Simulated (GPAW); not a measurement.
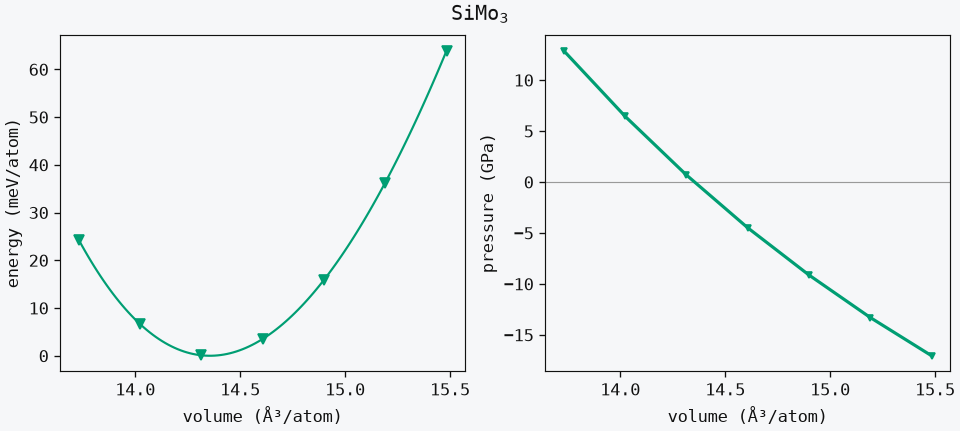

The picture above shows the energy and pressure against volume for SiMo₃, space group Pm-3n (No. 223).

Cell as given: a = 4.889 Å, b = 4.889 Å, c = 4.889 Å, α = 90.00°, β = 90.00°, γ = 90.00°; 8 atoms.

Calculation (GPAW 26.7.0): PAW DFT in plane waves, on a grid or in atomic orbitals, no spin polarisation; energies at scaled volumes of the given cell, shape and fractions fixed, counted from the fit's minimum, third-order Birch-Murnaghan fit. Level: PBEsol.

- k mesh: 6×6×6
- occupations: Fermi–Dirac
- smearing width: 0.05 eV
- potentials: PAW data sets made by gpaw setup for the functional
- wave cutoff: 600 eV
- program settings: basis pw

### What equilibrium volume and bulk modulus follow from the curve?

A third-order Birch–Murnaghan fit gives V0 = 14.36 Å³/atom, B0 = 264 GPa and B′ = 4.3.

### How does the pressure vary with volume?

It falls from 12.88 GPa at volume 13.73 Å³/atom to −17.05 GPa at 15.48 Å³/atom, and changes sign near 14.35 Å³/atom.

The PBEsol equation of state behind this (8 atoms in its input) took 22 min (wall time) on one thread of Arm Neoverse V1. The host was shared, so the time is rough.
